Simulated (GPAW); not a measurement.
System: NbRu, space group P4/mmm, 2 atoms in the cell.

```xyz
2
Lattice="3.0000 0.0000 0.0000 0.0000 3.0000 0.0000 0.0000 0.0000 3.3800" Properties=species:S:1:pos:R:3 pbc="T T T"
Ru    1.5000    1.5000    1.6900
Nb    0.0000    0.0000    0.0000
```

Computed with GPAW 26.7.0: PBEsol, PAW data sets generated in the run's folder for this functional, no spin polarisation, no spin-orbit coupling, 9×9×8 k mesh, 600 eV cutoff, Fermi-Dirac smearing of 0.05 eV.

What will the band structure look like? The path is Γ–X–M–Γ–Z–R–A–Z|X–R|M–A.

A metal: 4 bands cross the Fermi level along this path. Bands cross the Fermi level on every line of the path. At Γ the nearest levels lie 1.32 eV below and 0.24 eV above the Fermi level.

The cell is at 4 GPa in this functional. Bands are joined in order of energy, so crossings between the computed points show as kinks or gaps.

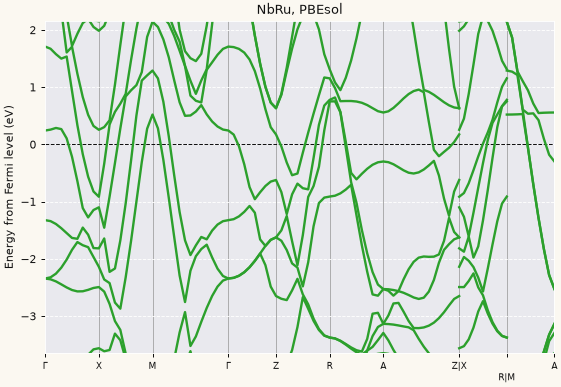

Band structure. Energies are counted from the Fermi level.

The PBEsol band structure behind this (2 atoms in its input) needed 38 s of wall time on one thread of Intel Xeon 6975P-C (Granite Rapids). The host was shared with other jobs, which can slow a run.
